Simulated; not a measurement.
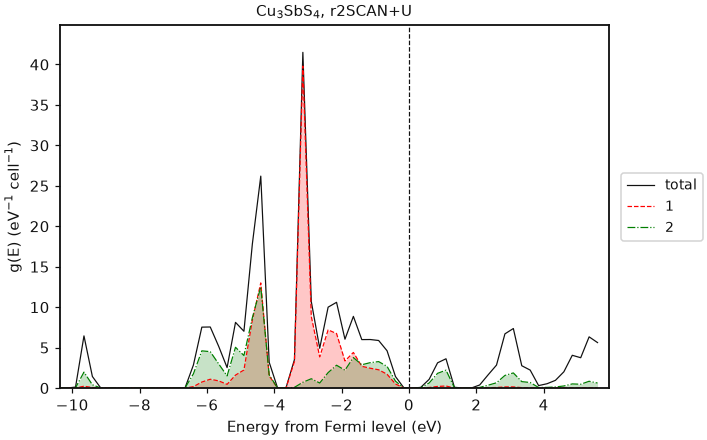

Density of states. Energies are counted from the Fermi level. The partial curves are projected on Löwdin-orthogonalised atomic shells.

The material is Cu₃SbS₄, space group I-42m (No. 121), 8 atoms in the cell, a database entry, rescaled.

Method: DFT with r2SCAN, PAW plane waves, U = 4.43 eV, J = 0.8 eV on Cu d, no spin polarisation, 7×7×7 k mesh, 500 eV cutoff, cold smearing of 0.02 eV.

The numbered curves are projections. Which is which? The candidates: Cu 3d, S 3p.

Answer. 1 is Cu 3d; 2 is S 3p.

Metal or insulator, going by the density of states?

Answer. There is a gap; over the k points computed it is 0.42 eV.

Spin-orbit coupling is left out, which matters for Sb.

Cost: the run behind this (8 atoms in its input) needed 4.3 min of wall time on one thread (processor not recorded). The program was a development build.
